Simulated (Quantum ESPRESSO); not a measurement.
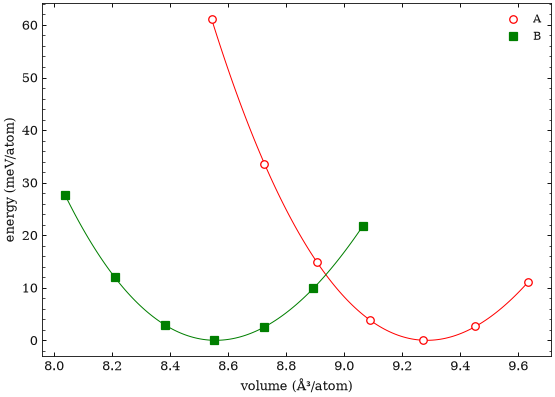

The figure compares two calculations of the energy against volume, each curve from its own zero. The first is for NbB₂, space group P6/mmm (No. 191).

The cell holds 3 atoms.

Calculation (Quantum ESPRESSO 7.5): plane-wave DFT, no spin polarisation; energies at scaled volumes of the given cell, shape and fractions fixed, counted from the fit's minimum, third-order Birch-Murnaghan fit. Level: PBE.

k mesh 10×10×8; occupations Fermi–Dirac; smearing width 0.05 eV; potentials SSSP 1.3 efficiency PBE; wave cutoff 748.3 eV; density cutoff 5987 eV.

In the second, Nb is replaced by Ti on all its sites, which gives TiB₂ in the same structure.

Q: Which of A and B is the second calculation, and what did the change do?

A: B. The equilibrium volume falls from 9.29 to 8.56 Å³/atom (−7.9 %) and the bulk modulus falls from 288 to 254 GPa (−12 %).

For both, limits of the calculation: the atomic fractions, and in a volume scan the shape, are frozen while scaling, which makes layered, chain and framework solids too stiff.

V0 and the bulk modulus come from third-order Birch–Murnaghan fits.

Of two timed runs behind this (PBE equation of state; inputs of 3 atoms), the shorter needed 2.5 min of wall time and the longer 5.3 min, on one thread of Arm Neoverse V1 or Intel Xeon Platinum 8375C (Ice Lake). Launch command: `OMP_NUM_THREADS=1 pw.x -in pw.in > pw.out`. The hosts were shared with other jobs.
